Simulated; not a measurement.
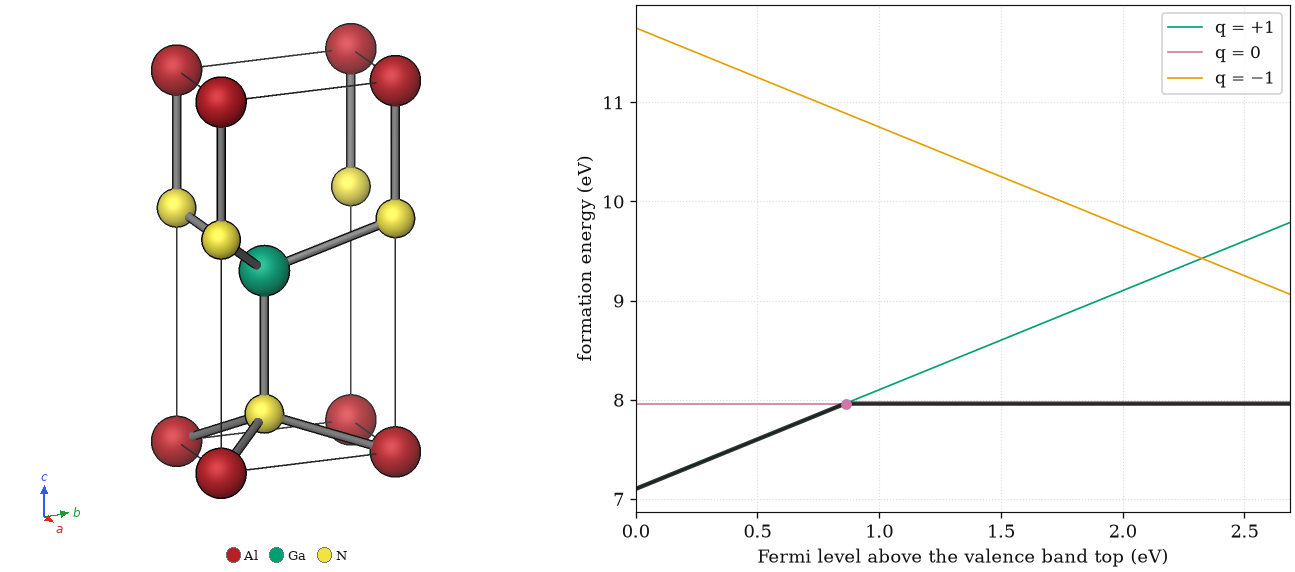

The picture above shows the formation energy of each charge state against the Fermi level for substitution (removed N, added Sb) in AlGaN₂. The thick line follows the lowest charge state; the axis spans the host's computed gap. The cell is drawn beside the plot.

Cell as given: a = 3.172 Å, b = 3.172 Å, c = 5.143 Å, α = 90.00°, β = 90.00°, γ = 120.00°; 4 atoms.

How it was computed, with an electronic-structure code: charge states of a point defect in a periodic supercell, each relaxed, energies over the elements' standard states with the Fermi level at the host's valence band top, point-charge and potential alignment terms added, no band filling term, levels over that top; plane waves with PAW datasets; energies extrapolated to zero smearing. Level: PBE, allowed.

host atoms in supercell 36; wave cutoff 420 eV; k mesh 2×2×2; occupations Gaussian; smearing width 0.01 eV; k shift (0.5, 0.5, 0.5) (mesh steps); start displacement 0 Å; defect kind substitution; removed element N; added element Sb; defect place (0.6667, 0.3333, 0.1117) (fraction of the host cell vector); host gap 2.687 eV; static dielectric xx yy zz (9.31, 9.31, 10.51).

Q: At which Fermi levels does the stable charge change?

A: The stable charge changes at 0.86 eV (+1/0) above the valence band top.

Q: Which charge is stable in p-type, intrinsic and n-type conditions?

A: Of the charges run, the lowest is +1 at the valence band top, 0 at mid-gap and 0 at the conduction band bottom, 2.69 eV higher.

Q: What is the formation energy at mid-gap?

A: With the Fermi level at mid-gap the formation energy is 8.0 eV against the elements' standard states.

Keep in mind: charged cell in a neutralising background; coarse k mesh; fractional moment from partly filled bands; narrow smearing for a metal; potential alignment in doubt; small supercell; symmetry that the supercell leaves at the site kept.

Wall-clock times with 36 atoms in the input: PBE single point, 8.2 s on 4 threads of Arm Neoverse V1; PBE relaxation (3 runs), 51 to 73 s each on 4 threads of Arm Neoverse V2. Launch command: `dft run input.yaml --threads 4 --pin off --max-ram 6144MiB --backend cpu --events-out ev --progress --plain --runs-dir out`. The times give a sense of scale, and aren't a controlled comparison. The machines were shared, so the times are rough. The program was a development build.
